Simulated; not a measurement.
**CuRh$_{2}$O$_{4}$: single-point calculation (part 1 of 3)**

- system: CuRh$_{2}$O$_{4}$ (I4₁/amd, 14 atoms in the cell)
- method: DFT r2SCAN, scalar-relativistic, plane waves, PAW, spin-polarised

The structure derives from an entry of the Crystallography Open Database.

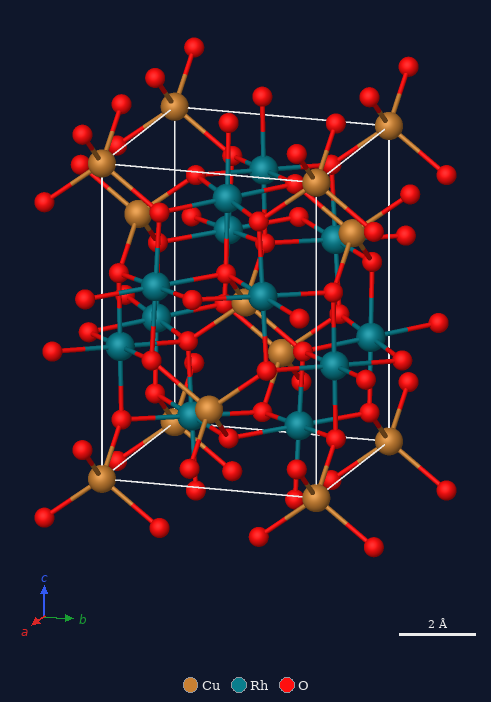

The structure as given in the input (ball-and-stick view of the cell 2 times as large as that of the calculation, set on its symmetry axes, seen slightly off an axis; bonded neighbours outside the cell are drawn too). Near neighbours in the crystal (not all of them lie inside the picture): Cu has 4 O at 2.00 Å; Rh has 6 O at 2.04 Å; O has 1 Cu at 2.00 Å and 3 Rh at 2.04 Å.

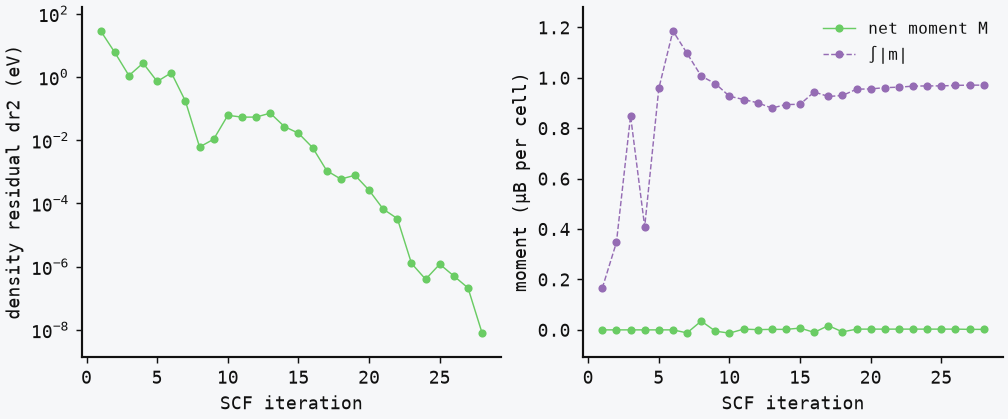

Convergence of the self-consistent field: density residual dr2 and magnetic moment against the SCF iteration. The residual falls unevenly and jumps up by a factor of two or more 3 times on the way down. The net moment stays at 0.0 μB per cell.

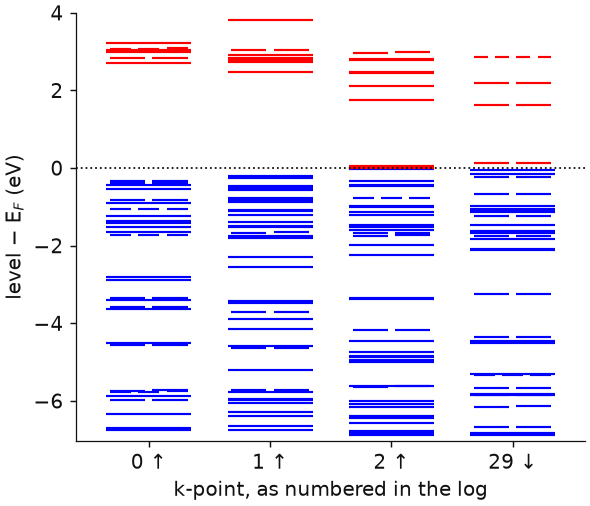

Kohn–Sham levels near the Fermi level (dotted) at the few k-points that the log prints; levels within 0.02 eV of each other stand side by side. The system is metallic on the full mesh.

The input that produced these results follows, with the program's output.

## Input
```yaml
crystal:
  lattice:
    - [-2.9855978759, 2.9855978759, 4.3146148523]
    - [2.9855978759, -2.9855978759, 4.3146148523]
    - [2.9855978759, 2.9855978759, -4.3146148523]
  atoms:
    - { symbol: Cu, position: [0.0, 0.0, 0.0], spin: 1.0 }
    - { symbol: Cu, position: [0.75, 0.25, 0.5], spin: -1.0 }
    - { symbol: Rh, position: [0.875, 0.625, 0.25] }
    - { symbol: Rh, position: [0.375, 0.625, 0.25] }
    - { symbol: Rh, position: [0.375, 0.625, 0.75] }
    - { symbol: Rh, position: [0.375, 0.125, 0.75] }
    - { symbol: O, position: [0.6208674547, 0.3893683646, 0.23149909] }
    - { symbol: O, position: [0.1393683646, 0.4078692746, 0.26850091] }
    - { symbol: O, position: [0.1578692746, 0.3893683646, 0.76850091] }
    - { symbol: O, position: [0.1393683646, 0.8708674547, 0.73149909] }
    - { symbol: O, position: [0.1291325453, 0.8606316354, 0.26850091] }
    - { symbol: O, position: [0.6106316354, 0.3791325453, 0.76850091] }
    - { symbol: O, position: [0.5921307254, 0.8606316354, 0.73149909] }
    - { symbol: O, position: [0.6106316354, 0.8421307254, 0.23149909] }
basis:
  ecutwfc: 500
  ecutrho_ratio: 4
kpoints:
  mp_grid: { grid: [6, 6, 6] }
hamiltonian:
  xc: r2scan
scf:
  occupations: { method: gaussian, width: 0.05 }
  lower_state_search: "off"
output:
  forces: true
  stress: true
  eigenvalues: true
  populations: true
magnetization:
  spin_polarized: true
```

Run as:
```bash
dft run input.yaml --threads 8 --pin off --max-ram 22528MiB --backend cpu --events-out ev --progress --plain --runs-dir out
```

## Log
```
Engine: dft, x86_64-unknown-linux-gnu
Pseudopotentials: kind: paw
Pseudopotential: Cu, paw, valence charge 19, recommended cutoff 500 eV (meta_gga), Cu.paw
Pseudopotential: Rh, paw, valence charge 17, recommended cutoff 500 eV (meta_gga), Rh.paw
Pseudopotential: O, paw, valence charge 6, recommended cutoff 500 eV (meta_gga), O.paw
Functional definition: r2SCAN
  parameter k0 = 0.174
  parameter k1 = 0.065
  parameter a1 = 4.9479
  exchange = r2scan_x(k0 = k0, k1 = k1, a1 = a1)
  correlation = r2scan_c
Crystal: 14 atoms, lattice volume = 153.838 Å³
Basis set: ecut = 500 eV, 3863 PW (Γ), exchange–correlation on 180×180×180 points (64 copies of the dense FFT grid, shifted against one another)
Bands: 94, of which v1, the nominal top of the filled ones, is band 77 counted from 1 (76 counted from 0)
Symmetry: 8 space group operations
Space group: I-4m2 (ITA 119), of the structure as read, at distance tolerance 5.4e-5 Å
Magnetic group: BNS 141.558 (UNI 1218), of the structure as read, at distance tolerance 5.4e-5 Å
k-points: 30 of 216 (time reversal used)
Non-local potential: Cu, projectors of the file, l = 0: 3, l = 1: 2, l = 2: 3, l = 3: 1
Non-local potential: Rh, projectors of the file, l = 0: 3, l = 1: 2, l = 2: 2, l = 3: 1
Non-local potential: O, projectors of the file, l = 0: 2, l = 1: 2, l = 2: 1
PAW form: soft (Blöchl's): semilocal exchange-correlation on the pseudo side does not see the compensation charge
PAW frozen core: Cu, regenerated for the run's functional (the file was generated under x = pbe(κ = 0.804, μ = 0.2195149727645171), c = pbe(β = 0.06672455060314922))
PAW frozen core: Rh, regenerated for the run's functional (the file was generated under x = pbe(κ = 0.804, μ = 0.2195149727645171), c = pbe(β = 0.06672455060314922))
PAW frozen core: O, regenerated for the run's functional (the file was generated under x = pbe(κ = 0.804, μ = 0.2195149727645171), c = pbe(β = 0.06672455060314922))
PAW one-centre angular grid: Cu, 590 points (default); XC on 160 Gauss nodes
PAW one-centre angular grid: Rh, 590 points (default); XC on 160 Gauss nodes
PAW one-centre angular grid: O, 302 points (default); XC on 160 Gauss nodes
Initial density: superposition of atomic densities (chi_scale 0.1, normalization cell, long waves kept (reshape's long-wave potential 0.08 eV rms))
Starting moments: Σ|m| = 2 μB on 2 of 14 sites
Starting magnetic order: antiferromagnet; an inversion exchanges its spin sublattices: spin-degenerate at every k-point
Initial wavefunctions: pseudopotential atomic-orbital guess
Functional: x = r2scan, c = r2scan; τ floored in thin density (d = 2e-4 eV/Å³)
```

A run of the r2SCAN single point behind this (14 atoms in its input) took 66 s of wall time on 8 threads of Arm Neoverse V1, with a peak memory of 1.8 GiB. The host was shared, so the time is rough. The program was a development build.
